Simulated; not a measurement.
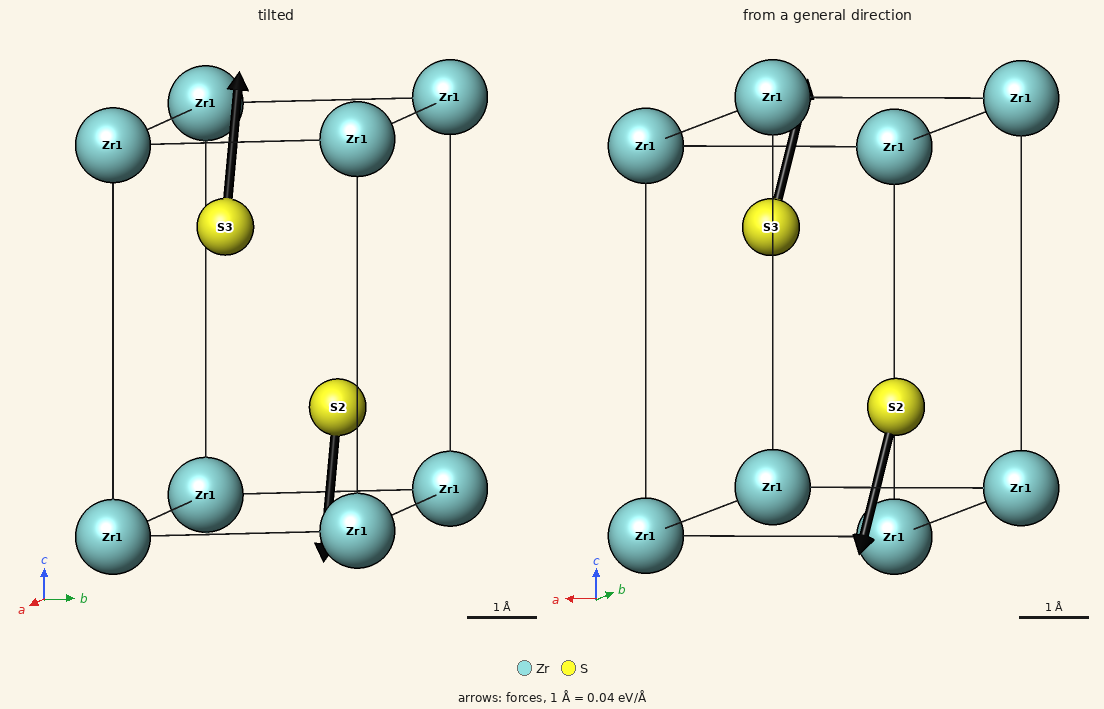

The image is a spheres-only drawing of a crystal, viewed slightly off an axis and from a general direction. The box is the simulation cell; atoms on or close to its faces, edges and corners are drawn wherever they repeat. The arrows are the computed forces on the atoms.

System: ZrS$_{2}$. Level of theory and settings: DFT PBEsol, scalar-relativistic, plane waves, PAW, plane-wave cutoff 420 eV, a 12×12×6 k-point grid, Gaussian smearing of 0.05 eV, no spin polarisation.

> Judging by the arrows, is the geometry relaxed?

No. The atoms still feel forces of up to about 0.076 eV/Å, above a usual threshold of 0.01 to 0.03 eV/Å.

> Where is the maximum force, and how large is it?

S2 and S3, about 0.076 eV/Å.

The structure comes from a structure as deposited in the Crystallography Open Database. The cell was then strained or its atoms displaced on purpose. A calculation with the program used it as input.

Cost: the PBEsol single point behind this (3 atoms in its input) took 63 s of wall time on one thread of Intel Xeon at 2.5 GHz (Skylake/Cascade Lake), with a peak memory of 0.64 GiB. The host was shared with other jobs. The program was a development build.
